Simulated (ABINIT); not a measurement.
## Run report: MoSe2, band-structure run (part 2 of 2)

Continued. System: MoSe2 (R3m, 3 atoms in the cell). Method: Kohn-Sham DFT of a periodic cell, TB-mBJ, JTH PAW LDA v2.0, no spin polarisation (ABINIT 10.8.3); cutoff 489.81 eV, 6×6×6 k-mesh, fermi-dirac of 0.05 eV. The structure derives from a Materials Project entry.

Geometry of the input (Å; fractional positions):
```
1.6601  0.9584  6.8598
-1.6601  0.9584  6.8598
0.0000  -1.9169  6.8598
Mo 0.6668  0.6668  0.6668
Se 0.2531  0.2531  0.2531
Se 0.4138  0.4138  0.4138
```

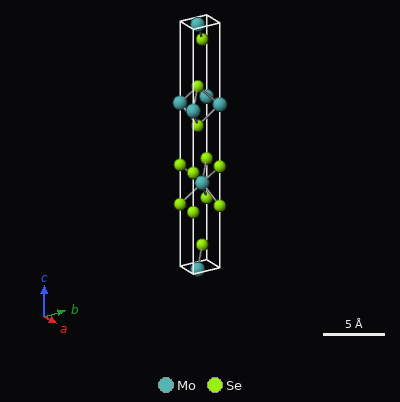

**Figure 1.** The structure as given in the input (ball-and-stick view of the cell 3 times as large as that of the calculation, set on its symmetry axes, seen slightly off an axis). An atom can appear more than once, as a periodic image.

## Output, continued
```
--- !DatasetInfo
iteration_state: {dtset: 2, }
dimensions: {natom: 3, nkpt: 14, mband: 23, nsppol: 1, nspinor: 1, nspden: 1, mpw: 1630, }
cutoff_energies: {ecut:  18.0, pawecutdg:  36.0, }
electrons: {nelect:   2.60000000E+01, charge:   0.00000000E+00, occopt:   3.00000000E+00, tsmear:   1.83746611E-03, }
meta: {optdriver: 0, ionmov: 0, optcell: 0, iscf: -2, paral_kgb: 0, }
...

 mkfilename : getden/=0, take file _DEN from output of DATASET   1.

 mkfilename : getkden/=0, take file _KDEN from output of DATASET   1.

 Real(R)+Recip(G) space primitive vectors, cartesian coordinates (Bohr,Bohr^-1):
 R(1)=  3.1370747  1.8111909 12.9631175  G(1)=  0.1593842  0.0920205  0.0257140
 R(2)= -3.1370747  1.8111909 12.9631175  G(2)= -0.1593842  0.0920205  0.0257140
 R(3)=  0.0000000 -3.6223819 12.9631175  G(3)=  0.0000000 -0.1840410  0.0257140
 Unit cell volume ucvol=  4.4192627E+02 bohr^3
 Angles (23,13,12)=  2.69559218E+01  2.69559218E+01  2.69559218E+01 degrees

 Coarse grid specifications (used for wave-functions):

 getcut: wavevector=  0.0000  0.0000  0.0000  ngfft=  54  54  54
         ecut(hartree)=     18.000   => boxcut(ratio)=   2.10071

 Fine grid specifications (used for densities):

 getcut: wavevector=  0.0000  0.0000  0.0000  ngfft=  75  75  75
         ecut(hartree)=     36.000   => boxcut(ratio)=   2.03554
--------------------------------------------------------------------------------

================================================================================
 Non-SCF case, kpt    1 (  0.00000  0.00000  0.00000), residuals and eigenvalues=
  8.20E-12  7.79E-12  8.07E-12  8.89E-12  5.70E-12  7.42E-12  6.88E-12  2.12E-12
  1.59E-12  6.79E-12  9.47E-12  5.21E-12  4.84E-12  6.23E-12  7.97E-12  7.64E-12
  5.52E-12  5.39E-12  8.04E-12  7.48E-12  2.27E-08  3.07E-07  1.45E-05
 -2.1079E+00 -1.1540E+00 -1.1496E+00 -1.1496E+00 -3.9257E-01 -3.4993E-01
 -7.0743E-02  5.2929E-02  5.2929E-02  8.6164E-02  8.6164E-02  1.0047E-01
  1.1725E-01  2.3955E-01  2.3955E-01  2.4995E-01  2.4995E-01  3.5552E-01
  4.4989E-01  4.5453E-01  5.4249E-01  5.4249E-01  6.1151E-01
 Non-SCF case, kpt    2 (  0.06250  0.00000  0.00000), residuals and eigenvalues=
  7.65E-12  5.75E-12  5.84E-12  5.46E-12  6.15E-12  9.81E-12  9.25E-12  2.54E-12
  4.62E-12  1.66E-12  8.53E-12  5.18E-12  5.11E-12  7.97E-12  9.26E-12  6.47E-12
  4.09E-12  9.26E-12  5.51E-12  2.95E-10  5.00E-07  1.50E-06  4.40E-05
 -2.1078E+00 -1.1539E+00 -1.1499E+00 -1.1497E+00 -3.9067E-01 -3.4902E-01
 -6.8384E-02  4.8144E-02  5.4856E-02  7.4454E-02  8.2947E-02  1.0773E-01
  1.1765E-01  2.3520E-01  2.4088E-01  2.4248E-01  2.4707E-01  3.6650E-01
  4.5198E-01  4.6652E-01  5.3752E-01  5.4984E-01  5.8724E-01
 Non-SCF case, kpt    3 (  0.12500  0.00000  0.00000), residuals and eigenvalues=
  4.61E-12  3.00E-12  3.16E-12  6.52E-12  3.17E-12  5.53E-12  3.92E-12  1.92E-12
  7.53E-12  7.03E-12  2.34E-12  3.23E-12  4.99E-12  5.39E-12  6.56E-12  5.21E-12
  3.97E-12  4.59E-12  4.50E-12  1.41E-10  8.09E-09  5.28E-07  5.01E-06
 -2.1078E+00 -1.1537E+00 -1.1509E+00 -1.1499E+00 -3.8510E-01 -3.4635E-01
 -6.1710E-02  3.5277E-02  5.6095E-02  6.0428E-02  7.4537E-02  1.1094E-01
  1.1783E-01  2.2241E-01  2.2956E-01  2.3928E-01  2.5010E-01  3.8945E-01
  4.5905E-01  4.9150E-01  5.2486E-01  5.5721E-01  5.7037E-01
 Non-SCF case, kpt    4 (  0.18750  0.00000  0.00000), residuals and eigenvalues=
  8.78E-12  4.77E-12  7.76E-12  4.34E-12  2.89E-12  8.50E-12  5.23E-12  2.96E-12
  1.85E-12  5.06E-12  5.54E-12  3.85E-12  2.02E-12  5.26E-12  6.60E-12  4.33E-12
  9.63E-12  9.53E-12  7.99E-12  1.39E-11  2.32E-10  1.01E-06  3.10E-05
 -2.1076E+00 -1.1534E+00 -1.1523E+00 -1.1502E+00 -3.7631E-01 -3.4217E-01
 -5.2212E-02  1.7772E-02  3.6313E-02  6.3492E-02  6.9018E-02  1.0568E-01
  1.1338E-01  2.0683E-01  2.2933E-01  2.3250E-01  2.5919E-01  4.0744E-01
  4.7462E-01  4.8912E-01  5.0603E-01  5.5954E-01  5.9935E-01
 Non-SCF case, kpt    5 (  0.25000  0.00000  0.00000), residuals and eigenvalues=
  6.81E-12  6.38E-12  5.81E-12  3.44E-12  2.40E-12  4.05E-12  4.63E-12  4.93E-12
  5.21E-12  6.03E-12  3.92E-12  9.66E-12  6.78E-12  7.04E-12  2.07E-12  9.99E-12
  4.81E-12  9.60E-12  3.25E-12  3.28E-12  1.63E-11  1.25E-07  8.99E-05
 -2.1075E+00 -1.1540E+00 -1.1530E+00 -1.1506E+00 -3.6516E-01 -3.3691E-01
 -4.3634E-02  1.7324E-04  1.6055E-02  5.2168E-02  7.9480E-02  9.4791E-02
  1.0576E-01  2.0032E-01  2.1952E-01  2.4356E-01  2.6742E-01  4.1309E-01
  4.6030E-01  4.7386E-01  5.0072E-01  5.6293E-01  6.1386E-01
 Non-SCF case, kpt    6 (  0.31250  0.00000  0.00000), residuals and eigenvalues=
  4.44E-12  2.54E-12  5.66E-12  4.65E-12  4.54E-12  3.75E-12  3.59E-12  2.61E-12
  6.34E-12  3.56E-12  4.06E-12  2.49E-12  2.87E-12  7.88E-12  4.61E-12  7.37E-12
  8.67E-12  7.60E-12  5.15E-12  3.08E-12  7.90E-10  1.30E-07  1.03E-04
 -2.1073E+00 -1.1556E+00 -1.1527E+00 -1.1510E+00 -3.5288E-01 -3.3123E-01
 -4.4328E-02 -1.0661E-02 -2.5023E-03  4.2151E-02  8.3733E-02  9.0243E-02
  1.0035E-01  2.0225E-01  2.1167E-01  2.5702E-01  2.7355E-01  4.1125E-01
  4.2680E-01  4.4563E-01  5.1386E-01  5.5590E-01  6.1077E-01
 Non-SCF case, kpt    7 (  0.37500  0.00000  0.00000), residuals and eigenvalues=
  7.02E-12  6.17E-12  7.77E-12  8.52E-12  8.38E-12  4.71E-12  3.79E-12  2.22E-12
  4.81E-12  7.80E-12  2.90E-12  8.93E-12  4.15E-12  6.62E-12  7.67E-12  2.47E-12
  1.88E-12  9.91E-12  3.86E-12  4.17E-12  1.79E-10  1.11E-08  4.03E-06
 -2.1072E+00 -1.1570E+00 -1.1524E+00 -1.1513E+00 -3.4132E-01 -3.2604E-01
 -5.5869E-02 -2.1616E-02 -9.0153E-03  3.4432E-02  7.5582E-02  9.9446E-02
  1.0149E-01  2.0667E-01  2.0862E-01  2.6840E-01  2.7743E-01  3.8482E-01
  4.1270E-01  4.2942E-01  5.1186E-01  5.5131E-01  5.8910E-01
 Non-SCF case, kpt    8 (  0.43750  0.00000  0.00000), residuals and eigenvalues=
  2.78E-12  3.74E-12  6.15E-12  3.63E-12  5.14E-12  7.74E-12  2.19E-12  6.70E-12
  3.06E-12  1.69E-12  2.61E-12  7.22E-12  1.95E-12  2.39E-12  2.24E-12  8.31E-12
  2.20E-12  8.21E-12  3.72E-12  6.87E-12  1.46E-10  5.79E-08  3.74E-06
 -2.1071E+00 -1.1580E+00 -1.1522E+00 -1.1515E+00 -3.3280E-01 -3.2235E-01
 -6.6956E-02 -3.2284E-02 -9.5327E-03  2.9600E-02  7.0869E-02  1.0550E-01
  1.0714E-01  2.0436E-01  2.1555E-01  2.7524E-01  2.7947E-01  3.5541E-01
  4.1044E-01  4.2190E-01  5.0489E-01  5.4815E-01  5.7262E-01
 Non-SCF case, kpt    9 (  0.50000  0.00000  0.00000), residuals and eigenvalues=
  6.82E-12  5.48E-12  3.31E-12  9.29E-12  3.82E-12  2.24E-12  9.54E-12  1.70E-12
  4.69E-12  9.14E-12  4.66E-12  5.52E-12  6.86E-12  6.61E-12  5.05E-12  3.81E-12
  4.58E-12  6.13E-12  2.59E-12  9.71E-12  5.91E-10  1.20E-07  1.49E-06
 -2.1071E+00 -1.1583E+00 -1.1521E+00 -1.1516E+00 -3.2962E-01 -3.2101E-01
 -7.1263E-02 -3.6136E-02 -9.8434E-03  2.7957E-02  6.9348E-02  1.0758E-01
  1.1032E-01  2.0379E-01  2.1878E-01  2.7728E-01  2.8009E-01  3.4395E-01
  4.0976E-01  4.1984E-01  5.0169E-01  5.4670E-01  5.6660E-01
 Non-SCF case, kpt   10 (  0.50000  0.03594 -0.03594), residuals and eigenvalues=
  1.98E-12  6.25E-12  8.66E-12  3.52E-12  7.84E-12  4.41E-12  4.04E-12  2.53E-12
  1.70E-12  1.64E-12  5.50E-12  8.39E-12  5.73E-12  3.31E-12  8.16E-12  7.61E-12
  4.58E-12  2.56E-12  3.57E-12  4.75E-12  1.33E-09  5.45E-09  1.77E-07
 -2.1071E+00 -1.1581E+00 -1.1521E+00 -1.1519E+00 -3.2878E-01 -3.2052E-01
 -6.8713E-02 -3.7131E-02 -9.0880E-03  2.6721E-02  6.8961E-02  8.9904E-02
  1.1897E-01  2.0410E-01  2.1981E-01  2.7055E-01  2.8078E-01  3.4697E-01
  4.2505E-01  4.3072E-01  5.0699E-01  5.3428E-01  5.6494E-01
 Non-SCF case, kpt   11 (  0.50000  0.07187 -0.07187), residuals and eigenvalues=
  2.76E-12  5.50E-12  6.36E-12  4.29E-12  5.58E-12  6.72E-12  3.64E-12  7.00E-12
  3.15E-12  6.40E-12  3.67E-12  8.29E-12  3.66E-12  7.02E-12  4.97E-12  4.27E-12
  3.48E-12  4.62E-12  2.37E-12  4.58E-12  4.28E-11  7.22E-09  1.17E-05
 -2.1071E+00 -1.1578E+00 -1.1527E+00 -1.1520E+00 -3.2649E-01 -3.1921E-01
 -6.1297E-02 -4.0249E-02 -7.1832E-03  2.5097E-02  6.2649E-02  6.7071E-02
  1.2413E-01  2.0225E-01  2.2478E-01  2.5467E-01  2.8700E-01  3.5465E-01
  4.5117E-01  4.6605E-01  5.0024E-01  5.2592E-01  5.7104E-01
 Non-SCF case, kpt   12 (  0.50000  0.10781 -0.10781), residuals and eigenvalues=
  9.88E-12  2.32E-12  5.45E-12  6.93E-12  5.58E-12  3.69E-12  7.24E-12  5.46E-12
  3.05E-12  3.97E-12  7.00E-12  5.18E-12  5.83E-12  8.57E-12  6.06E-12  2.47E-12
  3.03E-12  3.36E-12  7.28E-12  1.64E-11  2.65E-08  7.60E-06  1.14E-04
 -2.1070E+00 -1.1571E+00 -1.1537E+00 -1.1519E+00 -3.2345E-01 -3.1760E-01
 -4.9797E-02 -4.4938E-02 -5.1651E-03  2.5824E-02  3.4313E-02  6.1211E-02
  1.2908E-01  1.9651E-01  2.3286E-01  2.4348E-01  2.9348E-01  3.6515E-01
  4.6096E-01  4.7414E-01  5.1216E-01  5.5772E-01  5.7532E-01
 Non-SCF case, kpt   13 (  0.50000  0.14374 -0.14374), residuals and eigenvalues=
  5.14E-12  9.48E-12  3.92E-12  3.70E-12  8.26E-12  4.30E-12  5.77E-12  6.12E-12
  3.43E-12  6.32E-12  4.00E-12  6.68E-12  5.76E-12  8.76E-12  6.64E-12  5.90E-12
  8.82E-12  8.87E-12  2.23E-12  2.92E-10  6.48E-08  5.08E-07  8.24E-05
 -2.1070E+00 -1.1564E+00 -1.1548E+00 -1.1519E+00 -3.2085E-01 -3.1646E-01
 -4.9022E-02 -3.6476E-02 -5.5936E-03  1.2231E-02  2.8216E-02  5.4752E-02
  1.3453E-01  1.9009E-01  2.3428E-01  2.4592E-01  2.9695E-01  3.7707E-01
  4.2663E-01  4.9145E-01  5.3306E-01  5.6841E-01  6.1909E-01
 Non-SCF case, kpt   14 (  0.50000  0.17968 -0.17968), residuals and eigenvalues=
  3.06E-12  9.31E-12  3.12E-12  7.91E-12  4.18E-12  5.60E-12  4.34E-12  7.67E-12
  6.22E-12  6.06E-12  3.73E-12  3.26E-12  6.58E-12  4.25E-12  3.40E-12  1.62E-12
  4.19E-12  5.40E-12  7.95E-12  2.00E-10  7.02E-07  3.48E-04  2.35E-03
 -2.1070E+00 -1.1563E+00 -1.1550E+00 -1.1519E+00 -3.2015E-01 -3.1664E-01
 -4.9683E-02 -3.2267E-02 -5.2121E-03  7.3200E-03  2.6098E-02  5.4565E-02
  1.3576E-01  1.8940E-01  2.3438E-01  2.4956E-01  2.9599E-01  3.8697E-01
  4.0657E-01  4.9596E-01  5.3337E-01  5.8517E-01  5.9774E-01

Result for kinetic energy density :

--------------------------------------------------------------------------------
 Total kinetic energy density [Ha/Bohr^3]
)     Maximum=    5.1492E-01  at reduced coord.    0.6533    0.6667    0.6667
)     Minimum=    5.8505E-04  at reduced coord.    0.8400    0.8400    0.8267
   Integrated=    1.6748E+01
--------------------------------------------------------------------------------

--- !ResultsGS
iteration_state: {dtset: 2, }
comment   : Summary of ground state results
lattice_vectors:
- [  3.1370747,   1.8111909,  12.9631175, ]
- [ -3.1370747,   1.8111909,  12.9631175, ]
- [  0.0000000,  -3.6223819,  12.9631175, ]
lattice_lengths: [  13.45972,   13.45972,   13.45972, ]
lattice_angles: [ 26.956,  26.956,  26.956, ] # degrees, (23, 13, 12)
lattice_volume:   4.4192627E+02
convergence: {deltae:  0.000E+00, res2:  0.000E+00, residm:  9.992E-12, diffor:  0.000E+00, }
etotal    :  -7.31786771E+01
entropy   :   0.00000000E+00
fermie    :   1.63405129E-01
cartesian_stress_tensor: null
pressure_GPa: null
xred      :
- [  6.6676E-01,   6.6676E-01,   6.6676E-01, Mo]
- [  2.5306E-01,   2.5306E-01,   2.5306E-01, Se]
- [  4.1384E-01,   4.1384E-01,   4.1384E-01, Se]
cartesian_forces: null
force_length_stats: {min: null, max: null, mean: null, }
...

 Integrated electronic density in atomic spheres:
 ------------------------------------------------
 Atom  Sphere_radius  Integrated_density
    1        2.20740         11.28230900
    2        2.21132          4.02207974
    3        2.21132          4.02214136

================================================================================

 ----iterations are completed or convergence reached----

 Mean square residual over all n,k,spin=   53.769E-13; max=  99.922E-13
 reduced coordinates (array xred) for    3 atoms
       0.666759960000      0.666759960000      0.666759960000
       0.253062450000      0.253062450000      0.253062450000
       0.413844590000      0.413844590000      0.413844590000

 cartesian coordinates (angstrom) at end:
    1      0.00000000000000    -0.00000000000000    13.72149267771873
    2     -0.00000000000000     0.00000000000000     5.20786304366651
    3     -0.00000000000000    -0.00000000000000     8.51665644619468
 length scales=  1.000000000000  1.000000000000  1.000000000000 bohr
              =  0.529177210544  0.529177210544  0.529177210544 angstroms
 Eigenvalues (   eV  ) for nkpt=  14  k points:
 kpt#   1, nband= 23, wtk=  1.00000, kpt=  0.0000  0.0000  0.0000 (reduced coord)
 -57.35809  -31.40068  -31.28223  -31.28223  -10.68240   -9.52211   -1.92501    1.44027
   1.44027    2.34463    2.34463    2.73382    3.19064    6.51853    6.51853    6.80158
   6.80158    9.67410   12.24211   12.36845   14.76184   14.76184   16.63996
 kpt#   2, nband= 23, wtk=  1.00000, kpt=  0.0625  0.0000  0.0000 (reduced coord)
 -57.35730  -31.39875  -31.29140  -31.28434  -10.63068   -9.49742   -1.86082    1.31008
   1.49270    2.02599    2.25711    2.93152    3.20152    6.40000    6.55463    6.59816
   6.72325    9.97289   12.29890   12.69478   14.62660   14.96187   15.97959
 kpt#   3, nband= 23, wtk=  1.00000, kpt=  0.1250  0.0000  0.0000 (reduced coord)
 -57.35505  -31.39326  -31.31743  -31.29034  -10.47904   -9.42473   -1.67922    0.95993
   1.52643    1.64432    2.02825    3.01888    3.20626    6.05218    6.24676    6.51121
   6.80563   10.59748   12.49136   13.37435   14.28211   15.16255   15.52052
 kpt#   4, nband= 23, wtk=  1.00000, kpt=  0.1875  0.0000  0.0000 (reduced coord)
 -57.35168  -31.38504  -31.35616  -31.29930  -10.23999   -9.31090   -1.42076    0.48360
   0.98814    1.72771    1.87808    2.87557    3.08531    5.62804    6.24048    6.32677
   7.05295   11.08713   12.91500   13.30959   13.76972   15.22590   16.30922
 kpt#   5, nband= 23, wtk=  1.00000, kpt=  0.2500  0.0000  0.0000 (reduced coord)
 -57.34769  -31.40151  -31.37533  -31.30984   -9.93643   -9.16790   -1.18733    0.00471
   0.43688    1.41956    2.16276    2.57940    2.87791    5.45111    5.97347    6.62758
   7.27683   11.24077   12.52545   12.89429   13.62519   15.31812   16.70408
 kpt#   6, nband= 23, wtk=  1.00000, kpt=  0.3125  0.0000  0.0000 (reduced coord)
 -57.34371  -31.44650  -31.36560  -31.32037   -9.60238   -9.01320   -1.20622   -0.29009
  -0.06809    1.14698    2.27850    2.45563    2.73058    5.50356    5.75975    6.99390
   7.44368   11.19061   11.61393   12.12633   13.98294   15.12694   16.61987
 kpt#   7, nband= 23, wtk=  1.00000, kpt=  0.3750  0.0000  0.0000 (reduced coord)
 -57.34033  -31.48437  -31.35733  -31.32927   -9.28776   -8.87192   -1.52026   -0.58821
  -0.24532    0.93695    2.05668    2.70606    2.76163    5.62379    5.67695    7.30344
   7.54938   10.47136   11.23020   11.68509   13.92828   15.00192   16.03012
 kpt#   8, nband= 23, wtk=  1.00000, kpt=  0.4375  0.0000  0.0000 (reduced coord)
 -57.33806  -31.50954  -31.35181  -31.33520   -9.05604   -8.77149   -1.82198   -0.87849
  -0.25940    0.80547    1.92844    2.87081    2.91541    5.56098    5.86537    7.48973
   7.60486    9.67128   11.16875   11.48037   13.73879   14.91583   15.58182
 kpt#   9, nband= 23, wtk=  1.00000, kpt=  0.5000  0.0000  0.0000 (reduced coord)
 -57.33727  -31.51835  -31.34987  -31.33729   -8.96940   -8.73521   -1.93918   -0.98332
  -0.26785    0.76075    1.88706    2.92752    3.00195    5.54532    5.95328    7.54509
   7.62175    9.35924   11.15007   11.42433   13.65170   14.87635   15.41791
 kpt#  10, nband= 23, wtk=  1.00000, kpt=  0.5000  0.0359 -0.0359 (reduced coord)
 -57.33701  -31.51467  -31.34924  -31.34471   -8.94652   -8.72185   -1.86978   -1.01039
  -0.24730    0.72710    1.87651    2.44642    3.23741    5.55397    5.98134    7.36200
   7.64041    9.44158   11.56608   11.72055   13.79603   14.53859   15.37269
 kpt#  11, nband= 23, wtk=  1.00000, kpt=  0.5000  0.0719 -0.0719 (reduced coord)
 -57.33633  -31.50399  -31.36525  -31.34759   -8.88422   -8.68621   -1.66798   -1.09522
  -0.19546    0.68292    1.70476    1.82509    3.37783    5.50350    6.11652    6.92991
   7.80979    9.65040   12.27696   12.68193   13.61236   14.31105   15.53872
 kpt#  12, nband= 23, wtk=  1.00000, kpt=  0.5000  0.1078 -0.1078 (reduced coord)
 -57.33548  -31.48751  -31.39397  -31.34551   -8.80160   -8.64224   -1.35504   -1.22282
  -0.14055    0.70271    0.93371    1.66564    3.51255    5.34733    6.33646    6.62552
   7.98608    9.93616   12.54346   12.90203   13.93646   15.17635   15.65534
 kpt#  13, nband= 23, wtk=  1.00000, kpt=  0.5000  0.1437 -0.1437 (reduced coord)
 -57.33481  -31.46845  -31.42249  -31.34390   -8.73082   -8.61133   -1.33396   -0.99257
  -0.15221    0.33282    0.76780    1.48987    3.66086    5.17263    6.37500    6.69188
   8.08049   10.26052   11.60908   13.37311   14.50541   15.46729   16.84634
 kpt#  14, nband= 23, wtk=  1.00000, kpt=  0.5000  0.1797 -0.1797 (reduced coord)
 -57.33472  -31.46399  -31.42828  -31.34367   -8.71177   -8.61627   -1.35193   -0.87803
  -0.14183    0.19919    0.71015    1.48480    3.69423    5.15377    6.37778    6.79081
   8.05419   10.53012   11.06322   13.49571   14.51374   15.92320   16.26531

== END DATASET(S) ==============================================================
================================================================================

 -outvars: echo values of variables after computation  --------
            acell      1.0000000000E+00  1.0000000000E+00  1.0000000000E+00 Bohr
           etotal1    -7.3178677057E+01
            fcart1     9.9999999999E+99  9.9999999999E+99  9.9999999999E+99
                       9.9999999999E+99  9.9999999999E+99  9.9999999999E+99
                       9.9999999999E+99  9.9999999999E+99  9.9999999999E+99
            rprim      3.1370747462E+00  1.8111909492E+00  1.2963117541E+01
                      -3.1370747462E+00  1.8111909492E+00  1.2963117541E+01
                       0.0000000000E+00 -3.6223818984E+00  1.2963117541E+01
           strten1     9.9999999999E+99  9.9999999999E+99  9.9999999999E+99
                       9.9999999999E+99  9.9999999999E+99  9.9999999999E+99
           xangst      2.7317756135E-16 -4.2070266370E-17  1.3721492678E+01
                      -1.2546551891E-17  1.5486554397E-17  5.2078630437E+00
                      -8.9175279604E-18 -1.3568598143E-16  8.5166564462E+00
             xred      6.6675996000E-01  6.6675996000E-01  6.6675996000E-01
                       2.5306245000E-01  2.5306245000E-01  2.5306245000E-01
                       4.1384459000E-01  4.1384459000E-01  4.1384459000E-01
 Calculation completed.
```

The command was `abinit run.abi > log 2>&1`.
